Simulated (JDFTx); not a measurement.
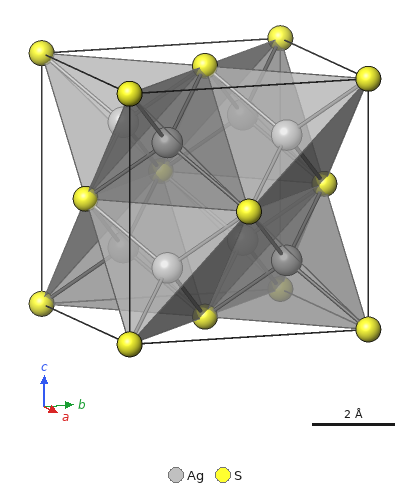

**Figure 1.** The structure (polyhedral view of the cell 4 times as large as that of the calculation, set on its symmetry axes, seen slightly off an axis; polyhedra are completed across the faces of the cell).

**Run report: Ag2S, band-structure run**

Ag2S (Fm-3m, 3 atoms in the cell), computed with Kohn-Sham DFT of a periodic cell, BLYP, PseudoDojo-SR-PBE-0.5-standard, no spin polarisation (JDFTx 1.7.0 (patched build)).

The structure derives from a Materials Project entry.

The input
```
include Ag2S.lattice
coords-type Lattice
include Ag2S.ionpos

ion-species pseudo/Ag.upf
ion-species pseudo/S.upf
elec-cutoff 41 328
elec-ex-corr gga-x-b88 gga-c-lyp
elec-smearing Fermi 0.0018374661
elec-n-bands 30
electronic-minimize nIterations 30 energyDiffThreshold 1e-06
davidson-band-ratio 1.3
forces-output-coords Cartesian
include path.kpoints
symmetries none
fix-electron-density run.$VAR

dump-name bands.$VAR
dump End Ecomponents EigStats BandEigs Kpoints Forces
```

File Ag2S.lattice
```
lattice \
    0.0000000000     5.9034817366     5.9034817366 \
    5.9034817366     0.0000000000     5.9034817366 \
    5.9034817366     5.9034817366     0.0000000000
```

File Ag2S.ionpos
```
ion Ag     0.2500000000     0.2500000000     0.2500000000 1
ion Ag     0.7500000000     0.7500000000     0.7500000000 1
ion S      0.0000000000     0.0000000000     0.0000000000 1
```

File path.kpoints
```
kpoint +0.0000000000 +0.0000000000 +0.0000000000 0.020000000000
kpoint +0.0714285714 +0.0000000000 +0.0714285714 0.020000000000
kpoint +0.1428571429 +0.0000000000 +0.1428571429 0.020000000000
kpoint +0.2142857143 +0.0000000000 +0.2142857143 0.020000000000
kpoint +0.2857142857 +0.0000000000 +0.2857142857 0.020000000000
kpoint +0.3571428571 +0.0000000000 +0.3571428571 0.020000000000
kpoint +0.4285714286 +0.0000000000 +0.4285714286 0.020000000000
kpoint +0.5000000000 +0.0000000000 +0.5000000000 0.020000000000
kpoint +0.5000000000 +0.0833333333 +0.5833333333 0.020000000000
kpoint +0.5000000000 +0.1666666667 +0.6666666667 0.020000000000
kpoint +0.5000000000 +0.2500000000 +0.7500000000 0.020000000000
kpoint +0.4375000000 +0.3125000000 +0.7500000000 0.020000000000
kpoint +0.3750000000 +0.3750000000 +0.7500000000 0.020000000000
kpoint +0.3281250000 +0.3281250000 +0.6562500000 0.020000000000
kpoint +0.2812500000 +0.2812500000 +0.5625000000 0.020000000000
kpoint +0.2343750000 +0.2343750000 +0.4687500000 0.020000000000
kpoint +0.1875000000 +0.1875000000 +0.3750000000 0.020000000000
kpoint +0.1406250000 +0.1406250000 +0.2812500000 0.020000000000
kpoint +0.0937500000 +0.0937500000 +0.1875000000 0.020000000000
kpoint +0.0468750000 +0.0468750000 +0.0937500000 0.020000000000
kpoint +0.0000000000 +0.0000000000 +0.0000000000 0.020000000000
kpoint +0.0833333333 +0.0833333333 +0.0833333333 0.020000000000
kpoint +0.1666666667 +0.1666666667 +0.1666666667 0.020000000000
kpoint +0.2500000000 +0.2500000000 +0.2500000000 0.020000000000
kpoint +0.3333333333 +0.3333333333 +0.3333333333 0.020000000000
kpoint +0.4166666667 +0.4166666667 +0.4166666667 0.020000000000
kpoint +0.5000000000 +0.5000000000 +0.5000000000 0.020000000000
kpoint +0.5250000000 +0.4500000000 +0.5250000000 0.020000000000
kpoint +0.5500000000 +0.4000000000 +0.5500000000 0.020000000000
kpoint +0.5750000000 +0.3500000000 +0.5750000000 0.020000000000
kpoint +0.6000000000 +0.3000000000 +0.6000000000 0.020000000000
kpoint +0.6250000000 +0.2500000000 +0.6250000000 0.020000000000
kpoint +0.5625000000 +0.2500000000 +0.6875000000 0.020000000000
kpoint +0.5000000000 +0.2500000000 +0.7500000000 0.020000000000
kpoint +0.5000000000 +0.2916666667 +0.7083333333 0.020000000000
kpoint +0.5000000000 +0.3333333333 +0.6666666667 0.020000000000
kpoint +0.5000000000 +0.3750000000 +0.6250000000 0.020000000000
kpoint +0.5000000000 +0.4166666667 +0.5833333333 0.020000000000
kpoint +0.5000000000 +0.4583333333 +0.5416666667 0.020000000000
kpoint +0.5000000000 +0.5000000000 +0.5000000000 0.020000000000
kpoint +0.4791666667 +0.4791666667 +0.5416666667 0.020000000000
kpoint +0.4583333333 +0.4583333333 +0.5833333333 0.020000000000
kpoint +0.4375000000 +0.4375000000 +0.6250000000 0.020000000000
kpoint +0.4166666667 +0.4166666667 +0.6666666667 0.020000000000
kpoint +0.3958333333 +0.3958333333 +0.7083333333 0.020000000000
kpoint +0.3750000000 +0.3750000000 +0.7500000000 0.020000000000
kpoint +0.6250000000 +0.2500000000 +0.6250000000 0.020000000000
kpoint +0.5833333333 +0.1666666667 +0.5833333333 0.020000000000
kpoint +0.5416666667 +0.0833333333 +0.5416666667 0.020000000000
kpoint +0.5000000000 +0.0000000000 +0.5000000000 0.020000000000
```

Run on 1 thread of Arm Neoverse V2, 24 GiB of memory available, shared host.

Launched with:
```bash
jdftx -c 1 -i bands.in -o bands.out
```

Output
```
*************** JDFTx 1.7.0 (patched build) ***************

Input parsed successfully to the following command list (including defaults):
[... the input with its defaults ...]

---------- Initializing the Grid ----------
R =
[            0      5.90348      5.90348  ]
[      5.90348            0      5.90348  ]
[      5.90348      5.90348            0  ]
unit cell volume = 411.486
G =
[  -0.532159   0.532159   0.532159  ]
[   0.532159  -0.532159   0.532159  ]
[   0.532159   0.532159  -0.532159  ]
Minimum fftbox size, Smin = [  72  72  72  ]
Chosen fftbox size, S = [  72  72  72  ]

---------- Initializing tighter grid for wavefunction operations ----------
R =
[            0      5.90348      5.90348  ]
[      5.90348            0      5.90348  ]
[      5.90348      5.90348            0  ]
unit cell volume = 411.486
G =
[  -0.532159   0.532159   0.532159  ]
[   0.532159  -0.532159   0.532159  ]
[   0.532159   0.532159  -0.532159  ]
Minimum fftbox size, Smin = [  52  52  52  ]
Chosen fftbox size, S = [  54  54  54  ]

---------- Exchange Correlation functional ----------
Initialized LibXC exchange functional 'Becke 88'
Initialized LibXC correlation functional 'Lee, Yang & Parr'

---------- Setting up pseudopotentials ----------
Width of ionic core gaussian charges (only for fluid interactions / plotting) set to 0

Reading pseudopotential file 'pseudo/Ag.upf':
  'Ag' pseudopotential, 'PBE' functional
  Generated using ONCVPSP code by D. R. Hamann
  19 valence electrons, 4 orbitals, 6 projectors, 1001 radial grid points, with lMax = 2
    4S    l: 0   occupation:  2.0   eigenvalue: -3.493089
    4P    l: 1   occupation:  6.0   eigenvalue: -2.152308
    4D    l: 2   occupation: 10.0   eigenvalue: -0.273545
    5S    l: 0   occupation:  1.0   eigenvalue: -0.161880
  Core radius for overlap checks: 1.53 bohrs.

Reading pseudopotential file 'pseudo/S.upf':
  'S' pseudopotential, 'PBE' functional
  Generated using ONCVPSP code by D. R. Hamann
  6 valence electrons, 2 orbitals, 6 projectors, 1001 radial grid points, with lMax = 2
    3S    l: 0   occupation:  2.0   eigenvalue: -0.634163
    3P    l: 1   occupation:  4.0   eigenvalue: -0.257567
  Core radius for overlap checks: 1.43 bohrs.

Initialized 2 species with 3 total atoms.

Folded 50 k-points by 1x1x1 to 50 k-points.

---------- Setting up k-points, bands, fillings ----------
No reducable k-points.
Computing the number of bands and number of electrons
Calculating initial fillings.
nElectrons:  44.000000   nBands: 30   nStates: 50

----- Setting up reduced wavefunction bases (one per k-point) -----
average nbasis = 5151.580 , ideal nbasis = 5159.700

---------- Setting up ewald sum ----------
Optimum gaussian width for ewald sums = 2.506053 bohr.
Real space sum over 1331 unit cells with max indices [  5  5  5  ]
Reciprocal space sum over 3375 terms with max indices [  7  7  7  ]

---------- Allocating electronic variables ----------
Reading n from file 'run.n' ... done
Initializing wave functions:  linear combination of atomic orbitals
Note: number of bands (30) exceeds available atomic orbitals (24)

----------- Band structure minimization -------------
Minimization will be done independently for each quantum number.

---- Minimization of quantum number:     0  [ +0.0000000 +0.0000000 +0.0000000 ]  0.040000000 ----
BandDavidson: Iter:   0  Eband: -0.187283919440628
BandDavidson: Iter:   1  Eband: -0.230620000939130  dEband: -4.333608e-02
BandDavidson: Iter:   2  Eband: -0.241234544147101  dEband: -1.061454e-02
BandDavidson: Iter:   3  Eband: -0.242275722220278  dEband: -1.041178e-03
[... 662 lines of inner loops ...]
BandDavidson: Iter:   9  Eband: -0.242699566528312  dEband: -2.172036e-06
BandDavidson: Iter:  10  Eband: -0.242700440274413  dEband: -8.737461e-07
BandDavidson: Converged (dEband<1.000000e-06)
	FillingsUpdate:  mu: +0.425822884  nElectrons: 44.000000
WARNING: these k-points are no uniform mesh, so that mu and the fillings of partly filled bands are only those of these points: take mu from the calculation that made the density or potential.

Dumping 'bands.eigStats' ...
	eMin: -2.926537 at state 0 ( [ +0.000000 +0.000000 +0.000000 ] spin 0 )
	HOMO: +0.424232 at state 20 ( [ +0.000000 +0.000000 +0.000000 ] spin 0 )
	mu  : +0.425823
	LUMO: +0.427730 at state 21 ( [ +0.083333 +0.083333 +0.083333 ] spin 0 )
	eMax: +0.900891 at state 4 ( [ +0.285714 +0.000000 +0.285714 ] spin 0 )
	HOMO-LUMO gap: +0.003497
	Optical gap  : +0.004666 at state 19 ( [ +0.046875 +0.046875 +0.093750 ] spin 0 )
Done!
```

Key numbers

```tsv
quantity	value
outcome	converged
space group (tolerance 0.01 Å)	Fm-3m (225)
electrons treated	44
Fermi energy of the self-consistent step	11.602 eV
gap on the band path	0.00 eV
wall time	82 s
peak memory	0.21 GiB
```
